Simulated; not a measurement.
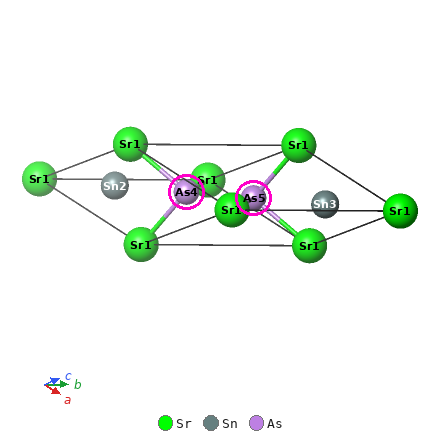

The system is SrSn₂As₂ (R-3m, No. 166; 5 atoms in the cell); the picture shows the reference structure. The energy is mapped over a free internal coordinate and the cell. First axis: shift of As4 along [0 0 1] of the conventional cell, Cartesian (0 0 1), its symmetry partners moved as symmetry demands (measured in the relaxed cell). Second axis: c/a of the conventional cell at fixed volume. Nothing is relaxed (all other coordinates fixed). The grid has 5 × 5 points. Points are written as (first, second). All energies are given in meV/atom relative to the lowest grid point. 5 points of the grid have a gap on the k-mesh. These are results of DFT PBEsol, scalar-relativistic, plane waves, PAW, not measurements. Settings: cutoff 420 eV, k-mesh 9×9×9, gaussian smearing 0.03 eV, no spin polarisation.

Its coordinates:

```yaml
crystal:
  lattice:
    - [2.10691, 1.21643, 8.81498]
    - [-2.10691, 1.21643, 8.81498]
    - [0.00000, -2.43285, 8.81498]
  atoms:
    - { symbol: Sr, position: [0.00000, 0.00000, 0.00000] }
    - { symbol: Sn, position: [0.20847, 0.20847, 0.20847] }
    - { symbol: Sn, position: [0.79153, 0.79153, 0.79153] }
    - { symbol: As, position: [0.40697, 0.40697, 0.40697] }
    - { symbol: As, position: [0.59303, 0.59303, 0.59303] }
```

The input of one point:

```yaml
crystal:
  lattice:
    - [2.1069136341, 1.2164271538, 8.8149797559]
    - [-2.1069136341, 1.2164271538, 8.8149797559]
    - [0.0, -2.4328543076, 8.8149797559]
  atoms:
    - { symbol: Sr, position: [0.0, 0.0, 0.0] }
    - { symbol: Sn, position: [0.208465384, 0.208465384, 0.208465384] }
    - { symbol: Sn, position: [0.791534616, 0.791534616, 0.791534616] }
    - { symbol: As, position: [0.4069727293, 0.4069727293, 0.4069727293] }
    - { symbol: As, position: [0.5930272707, 0.5930272707, 0.5930272707] }
basis:
  ecutwfc: 420
kpoints:
  mp_grid: { grid: [9, 9, 9] }
hamiltonian:
  xc: pbesol
scf:
  occupations: { method: gaussian, width: 0.03 }
output:
  forces: true
  stress: true
  eigenvalues: true
```

Range: shift of As4 along [0 0 1] of the conventional cell, Cartesian (0 0 1), its symmetry partners moved as symmetry demands (measured in the relaxed cell) from −0.250 to 0.250 Å; c/a of the conventional cell at fixed volume from 5.02 to 7.53.

Predict the map.

The lowest grid point is at (0.000 Å, 6.28). It is the only kind of minimum in the scanned range. The highest grid point, (−0.250 Å, 7.53), lies 232 meV/atom above the lowest. Round the minimum the two coordinates are weakly coupled (coupling −0.06 in units of the two stiffnesses).

| second ↓, first → | −0.250 | −0.125 | 0.000 | 0.125 | 0.250 |
| --- | --- | --- | --- | --- | --- |
| 7.53 | 232 | 134 | 93 | 114 | 192 |
| 6.90 | 140 | 56 | 26 | 49 | 123 |
| 6.28 | 88 | 22 | 0 | 22 | 83 |
| 5.65 | 88 | 41 | 27 | 44 | 89 |
| 5.02 | 145 | 114 | 106 | 119 | 152 |

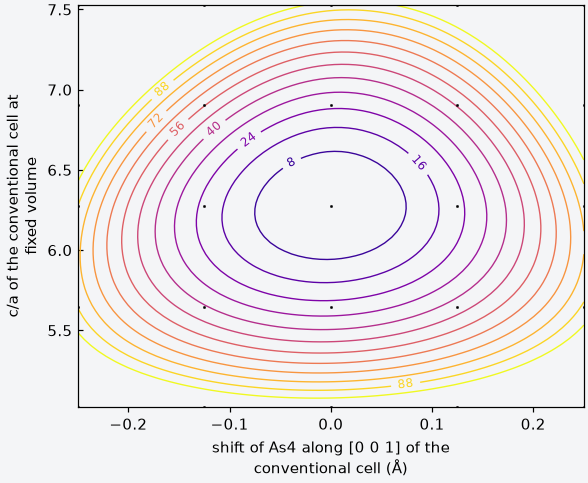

The picture shows contour lines labelled in meV/atom (none above 96), dots at the grid points. Between grid points the surface is interpolated.

The whole map (25 points run) took 18 min on 2 threads of Intel(R) Xeon(R) Processor @ 2.50GHz (Skylake/Cascade Lake), on a shared host.
